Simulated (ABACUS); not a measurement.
**Run report: Ir, single-point calculation at one volume of an equation of state (part 2 of 2)**

Continued. System: Ir (Fm-3m, 1 atom in the cell). Method: Kohn-Sham DFT of a periodic cell, PBE, PseudoDojo NC SR 0.4.1 PBE standard, no spin polarisation (ABACUS 3.10.1); cutoff 1360.57 eV, 12×12×12 k-mesh, fermi-dirac of 0.05 eV. The structure derives from an entry of the Crystallography Open Database. It belongs to a series of runs on one base structure; here: volume scaled by 1.06.

Geometry of the input (Å; fractional positions):
```
0.0000  1.9532  1.9532
1.9532  0.0000  1.9532
1.9532  1.9532  0.0000
Ir 0.0000  0.0000  0.0000
```

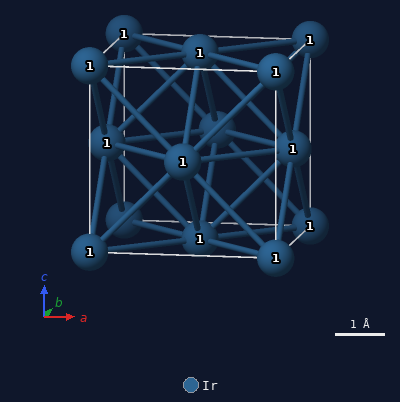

*The structure as given in the input (ball-and-stick view of the cell 4 times as large as that of the calculation, set on its symmetry axes, seen slightly off an axis; atoms are numbered from 1 in the order of the input).*

### The program's output, continued
```
 LCAO ALGORITHM --------------- ION=   1  ELEC=   3--------------------------------

 Density error is 0.00233719048072
----------------------------------------------------------
     Energy           Rydberg                 eV
----------------------------------------------------------
 E_KohnSham     -230.3129267256      -3133.5681265244
 E_Harris       -230.3635729394      -3134.2572036151
 E_Fermi        1.7878817963         24.3253797807
----------------------------------------------------------

 LCAO ALGORITHM --------------- ION=   1  ELEC=   4--------------------------------

 Density error is 8.58358044465e-05
----------------------------------------------------------
     Energy           Rydberg                 eV
----------------------------------------------------------
 E_KohnSham     -230.3129325134      -3133.5682052712
 E_Harris       -230.3131101276      -3133.5706218364
 E_Fermi        1.7863209919         24.3041439471
----------------------------------------------------------

 LCAO ALGORITHM --------------- ION=   1  ELEC=   5--------------------------------

 Density error is 5.38057456014e-06
----------------------------------------------------------
     Energy           Rydberg                 eV
----------------------------------------------------------
 E_KohnSham     -230.3129325144      -3133.5682052853
 E_Harris       -230.3127925371      -3133.5663007966
 E_Fermi        1.7863070915         24.3039548226
----------------------------------------------------------

 LCAO ALGORITHM --------------- ION=   1  ELEC=   6--------------------------------

 Density error is 7.13705341205e-07
----------------------------------------------------------
     Energy           Rydberg                 eV
----------------------------------------------------------
 E_KohnSham     -230.3129325144      -3133.5682052852
 E_Harris       -230.3129431814      -3133.5683504171
 E_Fermi        1.7863119457         24.3040208671
----------------------------------------------------------

 LCAO ALGORITHM --------------- ION=   1  ELEC=   7--------------------------------

 Density error is 1.55311313454e-08
----------------------------------------------------------
     Energy           Rydberg                 eV
----------------------------------------------------------
 E_KohnSham     -230.3129325143      -3133.5682052840
 E_KS(sigma->0) -230.3127402220      -3133.5655890124
 E_Harris       -230.3129322160      -3133.5682012256
 E_band         -7.7503366799        -105.4487402655
 E_one_elec     -37.6467263046       -512.2099887895
 E_Hartree      30.5058466613        415.0533369074
 E_xc           -43.6755179633       -594.2359074016
 E_Ewald        -179.4961503230      -2442.1704134571
 E_entropy(-TS) -0.0003845847        -0.0052325432
 E_descf        0.0000000000         0.0000000000
 E_exx          0.0000000000         0.0000000000
 E_Fermi        1.7863116094         24.3040162911
----------------------------------------------------------

 charge density convergence is achieved
 final etot is -3133.5682053 eV
 EFERMI = 24.304016291 eV

 STATE ENERGY(eV) AND OCCUPATIONS    NSPIN == 1
 1/72 kpoint (Cartesian) = 0.0000 0.0000 0.0000 (414 pws)
       1       -68.5965     0.00115741
       2       -25.0411     0.00115741
       3       -25.0411     0.00115741
       4       -25.0411     0.00115741
       5        13.7062     0.00115741
       6        20.7067     0.00115741
       7        20.7067     0.00115741
       8        20.7067     0.00115741
       9        23.1824     0.00115741
      10        23.1824     0.00115741
      11        38.0494        0.00000
      12        43.3714        0.00000
      13        43.3714        0.00000

 2/72 kpoint (Cartesian) = 0.021333 0.021333 0.021333 (418 pws)
       1       -68.5931     0.00925926
       2       -25.0861     0.00925926
       3       -25.0474     0.00925926
       4       -25.0474     0.00925926
       5        13.9977     0.00925926
       6        20.5575     0.00925926
       7        20.8255     0.00925926
       8        20.8255     0.00925926
       9        23.1111     0.00925926
      10        23.1111     0.00925926
      11        38.5463        0.00000
      12        42.3980        0.00000
      13        43.8936        0.00000

 3/72 kpoint (Cartesian) = 0.042666 0.042666 0.042666 (419 pws)
       1       -68.5838     0.00925926
       2       -25.2081     0.00925926
       3       -25.0644     0.00925926
       4       -25.0644     0.00925926
       5        14.8046     0.00925926
       6        20.2509     0.00925926
       7        21.0698     0.00925926
       8        21.0698     0.00925926
       9        23.0405     0.00925926
      10        23.0405     0.00925926
      11        39.7244        0.00000
      12        40.2094        0.00000
      13        45.3537        0.00000

 4/72 kpoint (Cartesian) = 0.063999 0.063999 0.063999 (413 pws)
       1       -68.5711     0.00925926
       2       -25.3722     0.00925926
       3       -25.0877     0.00925926
       4       -25.0877     0.00925926
       5        15.8453     0.00925926
       6        20.2005     0.00925926
       7        21.1187     0.00925926
       8        21.1187     0.00925926
       9        23.3466     0.00925926
      10        23.3466     0.00925926
      11        37.7103        0.00000
      12        40.4141        0.00000
      13        47.3210        0.00000

 5/72 kpoint (Cartesian) = 0.085331 0.085331 0.085331 (412 pws)
       1       -68.5583     0.00925926
       2       -25.5334     0.00925926
       3       -25.1109     0.00925926
       4       -25.1109     0.00925926
       5        16.5363     0.00925926
       6        20.9126     0.00925926
       7        20.9126     0.00925926
       8        21.0097     0.00925926
       9        24.0705     0.00917327
      10        24.0705     0.00917327
      11        35.1107        0.00000
      12        39.2953        0.00000
      13        45.8241        0.00000

 6/72 kpoint (Cartesian) = 0.10666 0.10666 0.10666 (410 pws)
       1       -68.5489     0.00925926
       2       -25.6497     0.00925926
       3       -25.1278     0.00925926
       4       -25.1278     0.00925926
       5        16.6980     0.00925926
       6        20.6986     0.00925926
       7        20.6986     0.00925926
       8        22.6209     0.00925926
       9        24.7954    4.98950e-07
      10        24.7954    4.98950e-07
      11        32.4152    3.26541e-73
      12        38.2213        0.00000
      13        43.7799        0.00000

[... levels at 66 further k points ...]

 correction force for each atom along direction 1 is -1.13535e-14
 correction force for each atom along direction 2 is 7.25308e-14
 correction force for each atom along direction 3 is 1.07302e-13
------------------------------------------------------------------------------------------
 TOTAL-FORCE (eV/Angstrom)
------------------------------------------------------------------------------------------
                       Ir1         0.0000000000         0.0000000000         0.0000000000
------------------------------------------------------------------------------------------

----------------------------------------------------------------
 TOTAL-STRESS (KBAR)
----------------------------------------------------------------
       -82.2104597115         0.0000000000         0.0000000000
         0.0000000000       -82.2104597115         0.0000000000
         0.0000000000         0.0000000000       -82.2104597115
----------------------------------------------------------------
 TOTAL-PRESSURE: -82.210460 KBAR

 --------------------------------------------
 !FINAL_ETOT_IS -3133.5682052840102187 eV
 --------------------------------------------
```

### Standard output
```
ABACUS v3.10.1

               Atomic-orbital Based Ab-initio Computation at UStc

%%%%%%%%%%%%%%%%%%%%%%%%%%%%%%%%%%%%%%%%%%%%%%%%%%%%%%%%%%%%%%%%%%%%%%%%%%%%%%%%%%%%%%%%%%%%%%%%%%%%%%%%%
 Warning: the number of valence electrons in pseudopotential > 9 for Ir: [Xe] 4f14 5d7 6s2
 Pseudopotentials with additional electrons can yield (more) accurate outcomes, but may be less efficient.
 If you're confident that your chosen pseudopotential is appropriate, you can safely ignore this warning.
%%%%%%%%%%%%%%%%%%%%%%%%%%%%%%%%%%%%%%%%%%%%%%%%%%%%%%%%%%%%%%%%%%%%%%%%%%%%%%%%%%%%%%%%%%%%%%%%%%%%%%%%%

 UNIFORM GRID DIM        : 36 * 36 * 36
 UNIFORM GRID DIM(BIG)   : 12 * 12 * 12
 ---------------------------------------------------------
 Self-consistent calculations for electrons
 ---------------------------------------------------------
 SPIN    KPOINTS         PROCESSORS  THREADS     NBASE
 1       72              4           4           26
 ---------------------------------------------------------
 Use Systematically Improvable Atomic bases
 ---------------------------------------------------------
 ELEMENT ORBITALS        NBASE       NATOM       XC
 Ir      3s2p2d1f-7au    26          1
 ---------------------------------------------------------
 Initial plane wave basis and FFT box
 ---------------------------------------------------------
 -------------------------------------------
 SELF-CONSISTENT :
 -------------------------------------------
 START CHARGE      : atomic
 ITER       ETOT/eV          EDIFF/eV         DRHO
 GE1     -3.13352111e+03   0.00000000e+00   2.8968e-02
 GE2     -3.13356536e+03  -4.42525066e-02   6.6483e-03
 GE3     -3.13356813e+03  -2.76463558e-03   2.3372e-03
 GE4     -3.13356821e+03  -7.87467879e-05   8.5836e-05
 GE5     -3.13356821e+03  -1.41681985e-08   5.3806e-06
 GE6     -3.13356821e+03   1.75560527e-10   7.1371e-07
 GE7     -3.13356821e+03   1.16125168e-09   1.5531e-08
----------------------------------------------------------------
 TOTAL-STRESS (KBAR)
----------------------------------------------------------------
       -82.2104597115         0.0000000000         0.0000000000
         0.0000000000       -82.2104597115         0.0000000000
         0.0000000000         0.0000000000       -82.2104597115
----------------------------------------------------------------
 TOTAL-PRESSURE: -82.210460 KBAR
```

### File mulliken.txt
```
 0
CALCULATE THE MULLIkEN ANALYSIS FOR EACH ATOM
 Total charge:	17
Decomposed Mulliken populations
0                             Zeta of Ir              Spin 1
s                                      0              1.9985
s                                      1              0.9923
s                                      2             -0.0613
SUM OVER M+Zeta                                       2.9295

pz                                     0              1.9975
px                                     0              1.9977
py                                     0              1.9995
SUM OVER M                                            5.9948
pz                                     1              0.3211
px                                     1              0.1668
py                                     1              0.1551
SUM OVER M                                            0.6431
SUM OVER M+Zeta                                       6.6378

dz^2                                   0              1.7205
dxz                                    0              1.2621
dyz                                    0              1.1569
dx^2-y^2                               0              1.4064
dxy                                    0              1.7413
SUM OVER M                                            7.2872
dz^2                                   1             -0.0029
dxz                                    1             -0.0032
dyz                                    1             -0.0432
dx^2-y^2                               1              0.0163
dxy                                    1              0.0107
SUM OVER M                                           -0.0222
SUM OVER M+Zeta                                       7.2650

fz^3                                   0              0.0388
fxz^2                                  0              0.0226
fyz^2                                  0              0.0185
fzx^2-zy^2                             0              0.0108
fxyz                                   0              0.0243
fx^3-3*xy^2                            0              0.0245
f3yx^2-y^3                             0              0.0282
SUM OVER M                                            0.1677
SUM OVER M+Zeta                                       0.1677

SUM OVER M+Zeta+L                                    17.0000

Total Charge on atom:                 Ir             17.0000
```

### Summary

```tsv
quantity	value
outcome	converged
space group (tolerance 0.01 Å)	Fm-3m (225)
electrons treated	17
free energy	−3133.5682 eV
Fermi energy	24.304 eV
gap on the k-point mesh	none (metallic)
pressure	−8.22 GPa
largest force (length of the vector)	under 0.001 eV/Å
hardware	4 threads of INTEL XEON PLATINUM @ 2.30GHz (Emerald Rapids), 24 GiB of memory available, shared host
```

### Remarks

Points of doubt noted for this run: home made orbitals. Spin–orbit coupling is left out, which matters for Ir. The cell is under a tension of 8.2 GPa at this level, so it is not at its volume of zero pressure.
